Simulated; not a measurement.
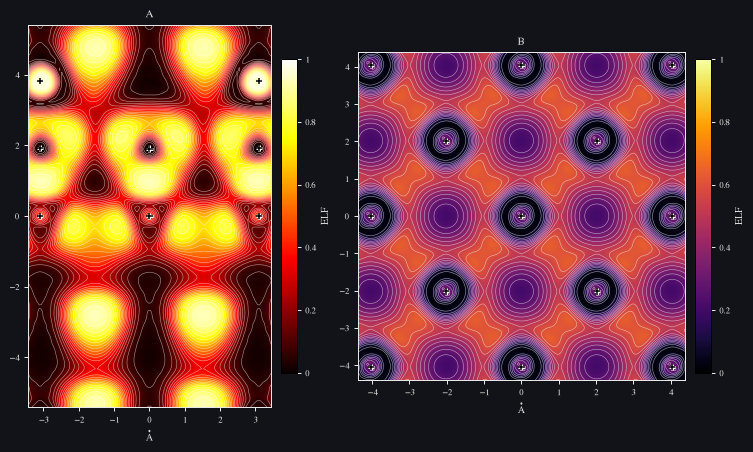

The ELF of 2 systems, each on a plane through atoms (crosses mark nuclei in the plane).

The calculation used an electronic-structure code, DFT PBE, scalar-relativistic, plane waves, PAW.

System 1: Al, the (001) plane of the conventional cell. Space group Fm-3m; computed without spin polarisation.

System 2: LiSi16C16 (cell charge +1, with a compensating background) (cell with a defect), the (100) plane of the calculation cell. 

```xyz
33
Lattice="3.0941 -5.3592 0.0000 -6.1882 0.0000 0.0000 0.0000 0.0000 -10.1293" Properties=species:S:1:pos:R:3 pbc="T T T"
Si   -0.0066   -1.7887   -0.6333
Si    1.4959   -4.4939   -0.6839
Si   -3.1008   -1.7371   -0.6839
Si   -1.5091   -4.4940   -0.6839
Si   -1.5550   -0.8949   -5.6700
Si   -0.0068   -3.5764   -5.6700
Si   -4.6468   -0.8948   -5.6701
Si   -3.1009   -3.5751   -5.6720
Si   -1.5503   -2.6799   -3.1655
Si   -3.1008   -0.0023   -3.1863
Si    1.5368   -2.6799   -3.1654
Si   -0.0068   -0.0064   -3.1654
Si   -1.5104   -2.6569   -8.1663
Si   -3.1007   -0.0023   -8.2155
Si    1.4971   -2.6569   -8.1663
Si   -0.0067   -0.0524   -8.1663
C    -0.0068   -1.7887   -2.5286
C     1.5359   -4.4708   -2.5549
C    -3.1009   -1.7835   -2.5549
C    -1.5493   -4.4709   -2.5549
C    -1.5603   -0.8917   -7.5779
C    -0.0067   -3.5827   -7.5779
C    -4.6413   -0.8917   -7.5780
C    -3.1008   -3.5751   -7.5879
C    -0.0068   -0.0026   -5.0587
C     1.5400   -2.6818   -5.0587
C    -3.1009   -0.0023   -5.0665
C    -1.5536   -2.6818   -5.0587
C    -0.0066   -0.0044  -10.1193
C     1.5386   -2.6808  -10.1194
C    -3.1007   -0.0022  -10.1211
C    -1.5519   -2.6808  -10.1193
Li   -3.1008   -3.5751   -9.4902
```

Which map belongs to which system?

Answer. Panel A is system 2, LiSi16C16: the plane holds Si, C and Li. Li–C (1.90 Å): the ELF peaks at about 0.70 in the valence shell of C, 0.7 Å from its nucleus, and is about 0.50 at the midpoint. Panel B is system 1, Al: the plane holds Al. Al–Al (2.86 Å): the ELF peaks at about 0.65 between the atoms.

Wall times: PBE cell relaxation, 2.4 s on 2 threads; PBE relaxation (33 atoms), 25 s on 4 threads. They ran on Arm Neoverse V1. Launch command of the longer: `dft run input.yaml --threads 4 --pin off --max-ram 10240MiB --backend cpu --events-out ev --progress --plain --runs-dir out`. The times give a sense of scale, and aren't a controlled comparison. The hosts were shared, so the times are rough. The program was a development build.
